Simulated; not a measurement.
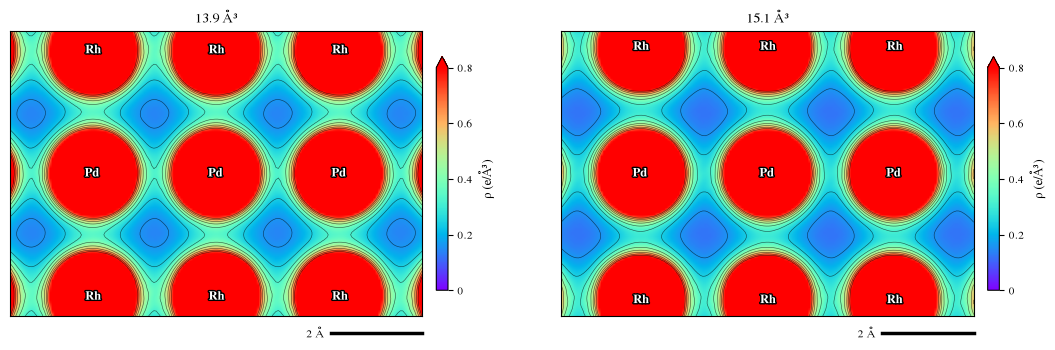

PdRh. The valence pseudo-density of cells scaled evenly to different volumes (given per atom above each panel), on the (110) plane of each (indices in the axes of the cell below), at one length scale and on one colour scale.

A structure from a database of computed crystals, not necessarily the ambient phase.

Computed with Kohn-Sham DFT of a periodic cell, HSE06, built-in PAW.

The largest cell:

```
Pd Rh
1.0
     2.77670    0.00000    0.00000
    -1.38835    0.80156    4.52502
     1.38835   -2.40469    0.00000
Pd Rh
1 1
Direct
  0.00000 0.00000 0.00000
  0.50000 0.50000 0.50000
```

| volume (Å³/atom) | Pd–Rh contact in the plane (Å) | ρ at its midpoint (e/Å³) | pressure (GPa) | 
| --- | --- | --- | --- |
| 13.92 | 2.698 | 0.342 | 4.2 | 
| 14.22 | 2.717 | ? | ? | 
| 15.11 | 2.773 | 0.297 | −12.3 | 

**What values belong in the row with question marks?**

Over the known rows ln ρ falls by 1.88 per Å of Pd–Rh distance (the line through the two), which gives 0.330 e/Å³ at 2.717 Å; the calculation gives 0.330 e/Å³. For the pressure, a straight line in volume between the neighbouring rows gives 0.0 GPa; the calculation gives −0.8, lower because pressure rises ever faster on compression.

Time and hardware: 3 timed runs behind this (HSE06 single point; inputs of 2 atoms) took 14 to 15 s of wall time each, on one NVIDIA H100 GPU, with 2 threads of AMD EPYC 7R13 (Zen 3). The hosts were shared, so the times are rough. The program was a development build.
